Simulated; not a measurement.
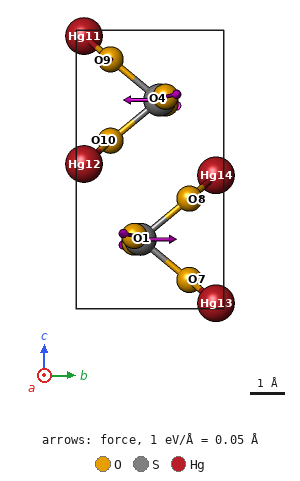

Starting geometry of solid Hg₂SO₄ (set up in P2/c) with the computed forces as purple arrows. A ball-and-stick model of the cell of the calculation, seen along the a axis.

The start goes back to a measured structure.

Level of theory: DFT, PAW plane waves, r2SCAN. Set-up: plane-wave cutoff 500 eV; k-point mesh 3 × 4 × 3; occupations fermi dirac; smearing width 0.1 eV; no spin polarisation; cell and atoms relaxed; at most 60 steps.

### Is this structure relaxed? If not, where do the atoms go?

It isn't relaxed: the largest force vector, on O atoms, is 27.49 eV/Å. The final displacements follow the starting forces only in part (cosine between the two patterns 0.53). The largest moves relative to the cell, 0.58 Å, are those of S atoms. Largest moves by element: S 0.58 Å, Hg 0.07 Å, O 0.05 Å. The volume changes by +3.1 %, with a 6.254 → 6.311 Å (+0.9 %), b 4.409 → 4.463 Å (+1.2 %), c 8.332 → 8.415 Å (+1.0 %), β 91.8° → 92.3°. Near-neighbour distances that change, for instance: O–S 1.906 → 1.515 Å, O–S 1.221 → 1.460 Å, Hg–O 2.480 → 2.593 Å, Hg–Hg 2.490 → 2.535 Å. Among the angles between lasting bonds that change: O–S–O 163.4° → 115.5°, O–S–O 79.3° → 106.8°, O–S–O 93.9° → 108.1°. The space group stays P2/c (No. 13). After 10 accepted moves (11 points after the start) the energy has fallen by 20.016 eV per cell of the calculation. Largest force component: 26 eV/Å at the start, 0.0059 eV/Å at the end. The pressure goes from 28.17 to −0.01 GPa. The SCF was repeated once at an unchanged geometry on a basis and grid sized afresh for the cell, which shifted the energy by 3.4 meV per cell of the calculation at most. The run took about 24 core-minutes on a shared host.
